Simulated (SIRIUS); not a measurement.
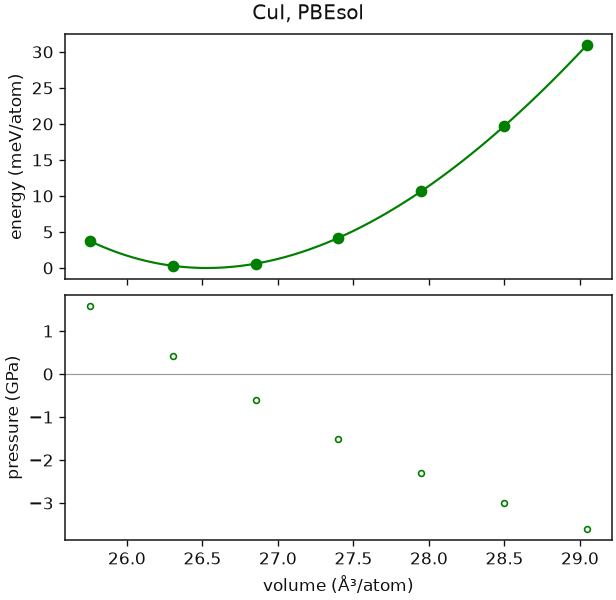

Plotted: energy and pressure against volume for CuI, space group P4/nmm (No. 129).

Cell as given: a = 4.090 Å, b = 4.090 Å, c = 6.551 Å, α = 90.00°, β = 90.00°, γ = 90.00°; 4 atoms.

Calculation (SIRIUS 7.12.0): plane-wave DFT, no spin polarisation; energies at scaled volumes of the given cell, shape and fractions fixed, counted from the fit's minimum, third-order Birch-Murnaghan fit. Level: PBEsol.

k mesh 7×7×4; occupations Fermi–Dirac; smearing width 0.05 eV; potentials dojo sr pbesol 0.4.1 standard; wave cutoff 1254 eV; density cutoff 5016 eV.

### What equilibrium volume and bulk modulus follow from the curve?

A third-order Birch–Murnaghan fit gives V0 = 26.53 Å³/atom, B0 = 50 GPa and B′ = 5.1.

### What does the pressure do across the range?

It falls from 1.58 GPa at volume 25.76 Å³/atom to −3.60 GPa at 29.05 Å³/atom, and changes sign near 26.53 Å³/atom.

Caveats: the atomic fractions, and in a volume scan the shape, are frozen while scaling, which makes layered, chain and framework solids too stiff.

Timing: the PBEsol equation of state behind this (4 atoms in its input) needed 7.6 min (wall time) on 4 threads of Intel Xeon 6975P-C (Granite Rapids). The host was shared with other jobs.
